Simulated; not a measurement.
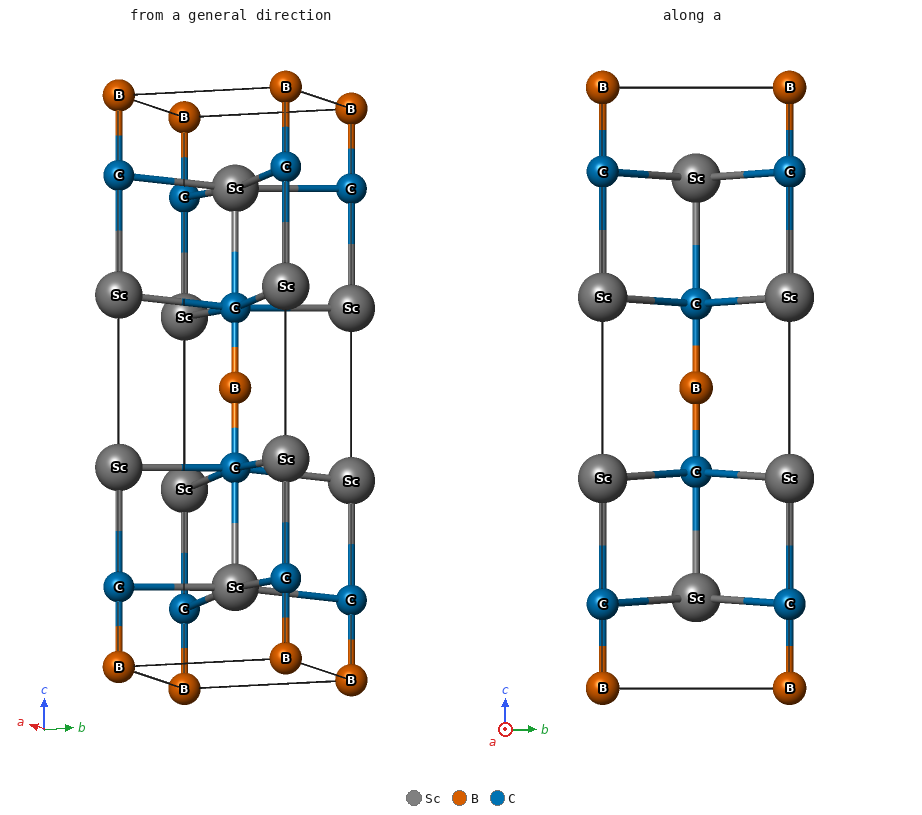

Ball-and-stick representation of a periodic structure, projected from a general direction and along the a axis. The frame is the conventional unit cell; atoms at its boundary are shown with their periodic copies.

Cell dimensions are a = 3.27 Å, b = 3.27 Å, c = 10.51 Å, α = 90.00°, β = 90.00°, γ = 90.00°.

Bonds shown: B–C up to 1.86 Å, C–Sc up to 2.77 Å (cut-off distances).

> Read off the composition.

Sc$_{2}$BC$_{2}$. The cell holds 4 Sc, 2 B, 4 C, counting shared atoms by their share.

> Which space group does it belong to?

I4/mmm (No. 139), with Sc on 4e, B on 2a and C on 4e.

> What kind of network do the bonds form?

The bonds build a three-dimensional framework.

It goes back to a structure as deposited in the Crystallography Open Database. This is the structure after a relaxation with DFT LDA, scalar-relativistic, plane waves, PAW.

Time and hardware: a run of the LDA cell relaxation behind this (5 atoms in its input) took 3.4 min on one thread of Arm Neoverse V2, with a peak memory of 0.64 GiB. The host was shared with other jobs. The program was a development build.
